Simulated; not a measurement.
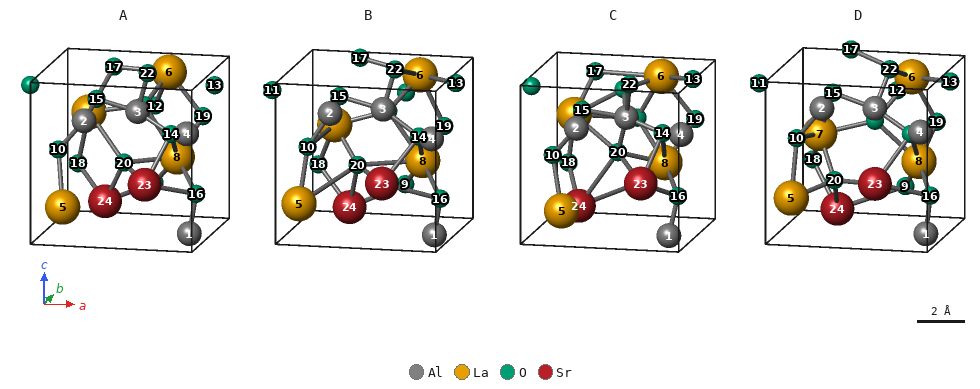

4 geometries from one relaxation of an amorphous cell of composition SrLa2Al2O7 (coarse preliminary run), in shuffled order. A ball-and-stick model of the cell of the calculation (origin shifted), seen slightly off an axis.

Computed with DFT PBE, scalar-relativistic, plane waves, PAW. Set-up: plane-wave cutoff 420 eV; k-point mesh 1 × 1 × 1; occupations gaussian; smearing width 0.05 eV; no spin polarisation; cell relaxed at fixed shape; force threshold 0.05 eV/Å; at most 45 steps.

> Order the frames from highest to lowest energy.

C, A, B, D. They are steps 0, 7, 18, 36, at +241 meV per atom, +88.0 meV per atom, +28.0 meV per atom relative to the last. After 32 accepted moves (36 points after the start) the energy has fallen by 241 meV per atom. The largest force component goes from 2.7 to 0.045 eV/Å. The pressure goes from 3.82 to 0.04 GPa. The line search rejected the trial steps at points 24, 28 of the run, counted from 0. The SCF was repeated twice at an unchanged geometry on a basis and grid sized afresh for the cell, which shifted the energy by 4.3 meV per atom at most. The largest move relative to the cell is that of an O atom, 1.96 Å along [−1 −1 −1]. Largest moves by element: O 1.96 Å, La 1.55 Å, Al 0.75 Å, Sr 0.68 Å. Cell: a = b = c 6.978 → 7.141 Å (+2.3 %). Volume +7.2 %. Among the contacts that change: La–O 2.263 → 4.508 Å, La–O 3.024 → 5.161 Å, La–O 2.758 → 4.770 Å, Al–La 2.934 → 4.785 Å. New near contacts form: Al–O (3.27 → 1.87 Å), La–O (3.75 → 2.59 Å), La–O (4.02 → 2.65 Å), La–O (4.04 → 2.39 Å). Near contacts open: Al–O (1.88 → 3.61 Å), La–O (2.26 → 4.51 Å), La–O (2.34 → 3.96 Å), La–O (2.45 → 4.11 Å). Among the angles between lasting bonds that change: O–La–O 55.9° → 106.5°, O–Sr–O 68.5° → 113.1°, La–O–La 96.4° → 140.7°.

Limits of the set-up: the periodic images lie only 7.0 Å apart, so the values are limited by the cell's size.

Time and hardware: the PBE cell relaxation behind this (24 atoms in its input) took 42 s of wall time on 8 threads of AMD EPYC 7B13 (Zen 3), with a peak memory of 0.58 GiB. The command was `dft run input.yaml --threads 8 --pin off --max-ram 14336MiB --backend cpu --events-out ev --progress --plain --runs-dir out`. The host was shared with other jobs. The program was a development build.
